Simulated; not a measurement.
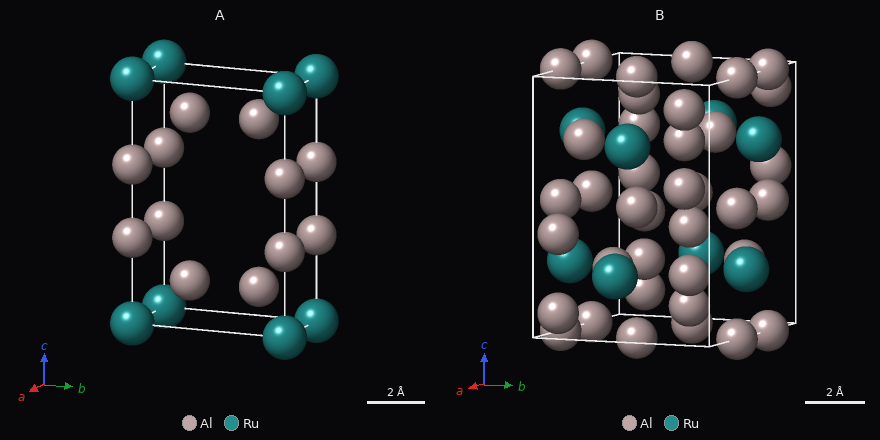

Two structures of Al6Ru, each relaxed to rest (conventional cells in solid outline, small ones repeated, not to one scale). Method: DFT PBE, scalar-relativistic, plane waves, PAW, without spin polarisation.

### Which two forms are compared?

A: 7 atoms a cell on a primitive orthorhombic lattice, Pmmm. B: 28 atoms a cell on a base-centred orthorhombic lattice, Cmcm.

### Which form lies lower?

B is lower, by 330 meV/atom at this level of theory (energies at zero smearing). Volumes: A 21.4, B 15.9 Å³/atom.

One or both may be structure types tried for this composition rather than known phases.

Time and hardware: of two timed runs behind this (PBE cell relaxation), the shorter took 1.8 min of wall time and the longer 2.6 min, on 1 to 4 threads of Intel Xeon 6975P-C (Granite Rapids) or Intel Xeon at 2.5 GHz (Skylake/Cascade Lake). Shared hosts; development build.
